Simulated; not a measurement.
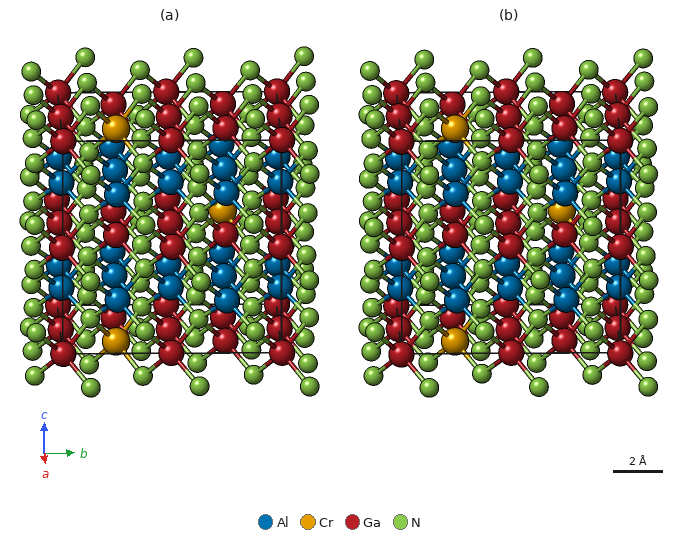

The structure of a defect cell of composition Al$_{8}$CrGa$_{7}$N$_{16}$ (cell charge +1) (coarse preliminary run) before (left) and after (right) a relaxation, at one scale.

Style: ball-and-stick. Shown: the conventional cell (2 times the calculation's cell), from a free direction. Lengths and directions refer to the drawn axes.

Case: Cr on a Ga site (a), charge +1, atoms relaxed at the host's cell.

All numbers below come from DFT PBE, scalar-relativistic, plane waves, PAW.

Input
```yaml
crystal:
  lattice:
    - [-6.3365469572, 0.0, -4.4631407452]
    - [6.3365469572, 0.0, -4.4631407452]
    - [0.0, -6.3365469572, 4.4631407452]
  atoms:
    - { symbol: Al, position: [1.0012622866, 0.7529707846, 0.2486390132] }
    - { symbol: Al, position: [0.2526232734, 0.0043317714, 0.7513609868] }
    - { symbol: Al, position: [0.2473767266, 0.4987377134, 0.2517084981] }
    - { symbol: Al, position: [0.7529707846, 0.0012622866, 0.2486390132] }
    - { symbol: Al, position: [1.0043317714, 0.2526232734, 0.7513609868] }
    - { symbol: Al, position: [0.4956682286, 0.7470292154, 0.7482915019] }
    - { symbol: Al, position: [0.4987377134, 0.2473767266, 0.2517084981] }
    - { symbol: Al, position: [0.7470292154, 0.4956682286, 0.7482915019] }
    - { symbol: Cr, position: [0.75, 0.75, 0.5], spin: 3.0 }
    - { symbol: Ga, position: [-0.0021639789, -0.0021639789, -0.0063027722] }
    - { symbol: Ga, position: [-0.0041387933, 0.5021639789, 0.5] }
    - { symbol: Ga, position: [0.5021639789, -0.0041387933, 0.5] }
    - { symbol: Ga, position: [0.75, 0.25, 0.0] }
    - { symbol: Ga, position: [0.25, 0.75, 0.0] }
    - { symbol: Ga, position: [0.25, 0.25, 0.5] }
    - { symbol: Ga, position: [0.5041387933, 0.5041387933, 0.0063027722] }
    - { symbol: "N", position: [0.0058806686, 0.7652238561, 0.5] }
    - { symbol: "N", position: [0.2558994046, 0.0055916555, -0.0019163989] }
    - { symbol: "N", position: [0.2506499678, 0.5049087646, 0.5] }
    - { symbol: "N", position: [0.7652238561, 0.0058806686, 0.5] }
    - { symbol: "N", position: [0.0055916555, 0.2558994046, -0.0019163989] }
    - { symbol: "N", position: [0.5075080544, 0.7578158035, 0.0019163989] }
    - { symbol: "N", position: [0.5049087646, 0.2506499678, 0.5] }
    - { symbol: "N", position: [0.7578158035, 0.5075080544, 0.0019163989] }
    - { symbol: "N", position: [0.9950912354, 0.9950912354, 0.2457412032] }
    - { symbol: "N", position: [0.2493500322, 0.2493500322, 0.7542587968] }
    - { symbol: "N", position: [0.2441005954, 0.7421841965, 0.2496922509] }
    - { symbol: "N", position: [0.7421841965, 0.2441005954, 0.2496922509] }
    - { symbol: "N", position: [0.9924919456, 0.4944083445, 0.7503077491] }
    - { symbol: "N", position: [0.4944083445, 0.9924919456, 0.7503077491] }
    - { symbol: "N", position: [0.4941193314, 0.4941193314, 0.2593431875] }
    - { symbol: "N", position: [0.7347761439, 0.7347761439, 0.7406568125] }
  host:
    lattice:
      - [3.1682734786, 0.0, 0.0]
      - [0.0, 3.1682734786, 0.0]
      - [0.0, 0.0, 4.4631407452]
    atoms:
      - { symbol: Al, position: [0.5, 0.5, 0.5] }
      - { symbol: Ga, position: [0.0, 0.0, 0.0] }
      - { symbol: "N", position: [0.5, 0.0, 0.7382749166] }
      - { symbol: "N", position: [0.0, 0.5, 0.2617250834] }
total_charge: 1
basis:
  ecutwfc: 420
  xc_grid: 2
kpoints:
  mp_grid: { grid: [1, 1, 1], shift: [0.0, 0.0, 0.0] }
hamiltonian:
  xc: pbe
scf:
  occupations: { method: gaussian, width: 0.01 }
output:
  forces: true
  stress: false
  eigenvalues: true
  populations: true
  charged_corrections:
    defect_position: [0.75, 0.75, 0.5]
    epsilon: [[9.6244, 0.0, 0.0], [0.0, 9.6244, 0.0], [0.0, 0.0, 9.6691]]
magnetization:
  spin_polarized: true
relax:
  adjacent_minimum: "off"
  f_tol: 0.025
  max_steps: 45
```

Run as
```bash
dft run input.yaml --threads 4 --pin off --max-ram 10240MiB --backend cpu --events-out ev --progress --plain --runs-dir out
```

What changed between the two?

Answer. Over 4 geometry steps the energy falls by 0.338 eV per cell of the calculation. The largest force component goes from 1.4 to 0.014 eV/Å. The largest moves, 0.094 Å, are those of N17, N20, N31 and N32. N20 goes along +c. By element the largest moves are N 0.094 Å, Ga 0.056 Å, Al 0.027 Å. Cr stays in place. The cell stays as it was. Among the contacts that change: Cr9–N17 1.947 → 1.885 Å, Al1–N17 1.906 → 1.958 Å, Ga10–N18 1.969 → 1.958 Å, Al1–N27 1.909 → 1.902 Å. Among the angles between lasting bonds that change: Cr9–N31–Ga16 104.3° → 109.3°, N17–Cr9–N20 103.1° → 107.4°, Al3–N31–Al7 113.3° → 110.3°.

Limits of the set-up: the periodic images lie only 7.8 Å apart, so the values are limited by the cell's size; the cell is charged, on a uniform background, and energies carry no finite-size correction.

Run time: a run of the PBE relaxation behind this (32 atoms in its input) took 29 s of wall time on 4 threads of Arm Neoverse N1, with a peak memory of 0.7 GiB. The machine was shared, so the time is rough. The program was a development build.
